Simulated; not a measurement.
Si

Input

```
crystal:
  lattice:
    - [2.6655775094, 0.0, 0.0]
    - [-1.3327887547, 2.3084578389, 0.0]
    - [0.0, 0.0, 4.50626927]
  atoms:
    - { symbol: Si, position: [0.1514561906, 0.4717313326, 0.25] }
    - { symbol: Si, position: [0.6666666667, 0.3333333333, 0.75] }
basis:
  ecutwfc: 420
kpoints:
  mp_grid: { grid: [24, 24, 10] }
hamiltonian:
  xc: lda
scf:
  occupations: { method: gaussian, width: 0.15 }
output:
  forces: true
  stress: true
  eigenvalues: true
  write_density: true
  write_potential: true
  elf: true
  volumetric_format: npy
```

Command:

```sh
dft run input.yaml --threads 1 --pin off --max-ram 2560MiB --backend cpu --events-out ev --progress --plain --runs-dir out
```

Below, planes, directions and counts refer to the conventional cell (a = 2.67 Å, b = 4.51 Å, c = 2.67 Å, α = 90.00°, β = 120.00°, γ = 90.00°).

Space group P2₁/m; a structure from a database of computed crystals, not necessarily the ambient phase; changed on purpose from its base cell (atom 1 (Si) moved by (-0.225, -0.450) A along x and y).

Computed with DFT LDA, scalar-relativistic, plane waves, PAW.

What will maps of the valence pseudo-density and electron localisation function show?

Answer. Si–Si (2.53 Å): ρ at the midpoint is about 0.39 e/Å³; the ELF peaks at about 0.80 between the atoms.

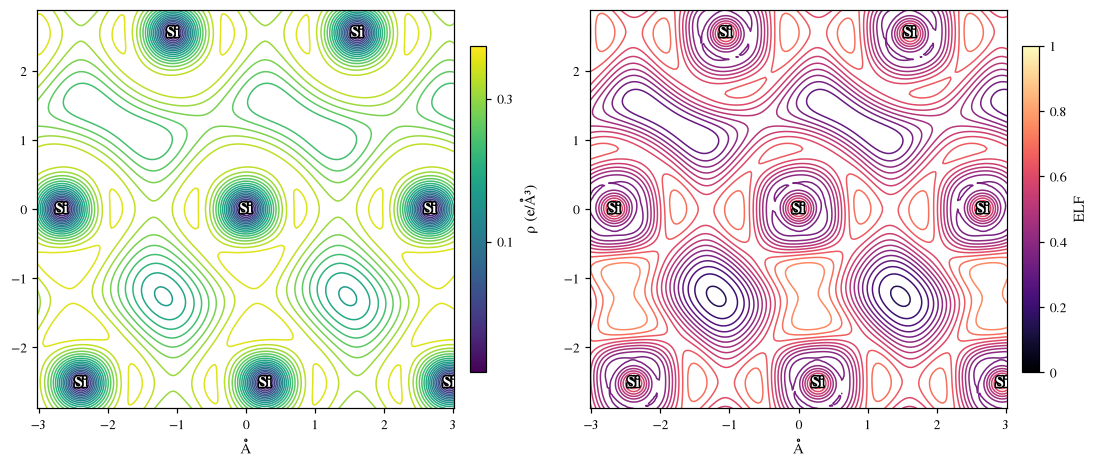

Computed valence pseudo-density and electron localisation function on the (11̄0) plane of the conventional cell, in this order. 

In a PAW calculation such maps are meaningful between the atoms, not at the nuclei.

Cost: the LDA single point behind this (2 atoms in its input) took 66 s of wall time on one thread of Intel Xeon at 2.5 GHz (Skylake/Cascade Lake), with a peak memory of 0.69 GiB. The host was shared, and the program was a development build.
